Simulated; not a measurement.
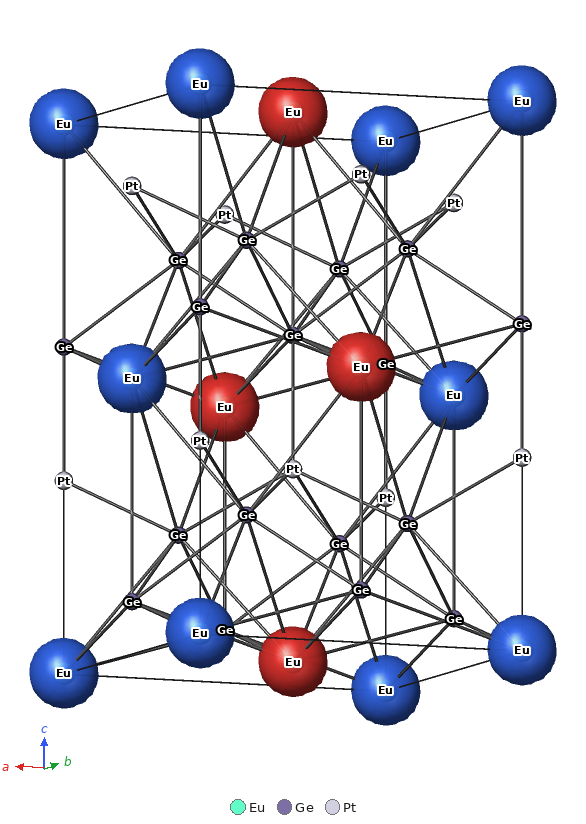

Figure. EuGe3Pt. Isosurfaces of the spin density (up minus down) at +1.5 (blue) and −1.5 e/Å³ (red), seen at an oblique angle. Sticks mark near contacts.

Space group I4mm; started from the EuGe3Pt prototype; no Hubbard U on the f states and no spin–orbit coupling; spin-polarised.

Method: DFT PBE, scalar-relativistic, plane waves, PAW.

Core electrons are frozen (PAW), and the valence fields are smoothed inside the atomic spheres.

Q: Describe the spin distribution.

A: The spin density sits on Eu: +6.8 μB (×2) and −6.8 μB (×2) in one cell of 20 atoms: antiferromagnetic in this solution, which needn't be the ground state, with every nearest magnetic neighbour opposed. The cell of the calculation (10 atoms) carries 0.0 μB of net spin moment.

Time and hardware: the PBE single point behind this (10 atoms in its input) took 2.8 min of wall time on 4 threads of Arm Neoverse V1, with a peak memory of 2.3 GiB. The host was shared, so the time is rough. The program was a development build.
